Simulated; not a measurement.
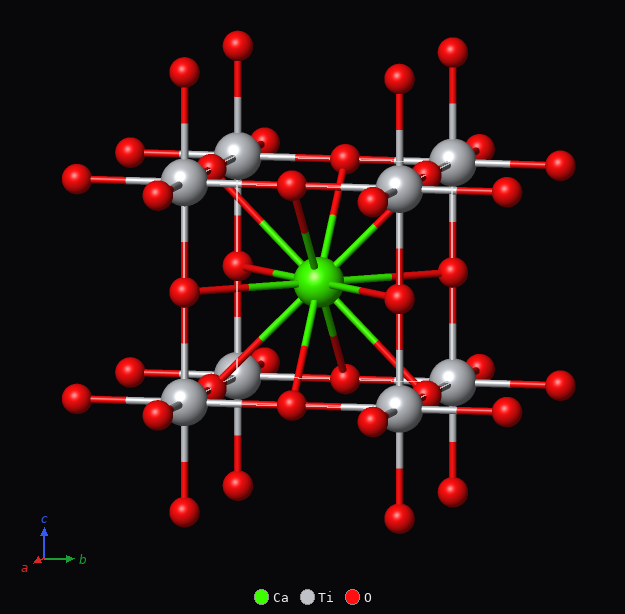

This ball-and-stick model is shown slightly off an axis. The conventional unit cell is drawn as a box. Some atoms of the next cells are drawn as well.

Cell: a = 3.85 Å, b = 3.85 Å, c = 3.85 Å, α = 90.00°, β = 90.00°, γ = 90.00°.

Contacts drawn as bonds: Ca–O up to 3.15 Å, O–Ti up to 2.43 Å (cut-off distances).

The composition is CaTiO$_{3}$.

**Name the space group.**

Pm-3m (No. 221), with Ca on 1b, Ti on 1a and O on 3d.

**Name the structure type.**

Cubic perovskite.

**Describe the environment of the Ca atoms.**

Each Ca has twelve O in a cuboctahedral arrangement at about 2.7 Å.

**Does the bonding give isolated units, chains, sheets or a framework?**

The bonds build a three-dimensional framework.

The initial geometry was a structure as deposited in the Crystallography Open Database. The geometry was optimised with DFT, r2SCAN, plane waves, PAW.

The r2SCAN relaxation behind this (5 atoms in its input) took 26 s of wall time on one thread of AMD EPYC 7R13 (Zen 3), with a peak memory of 0.66 GiB. The host was shared, so the time is rough. The program was a development build.
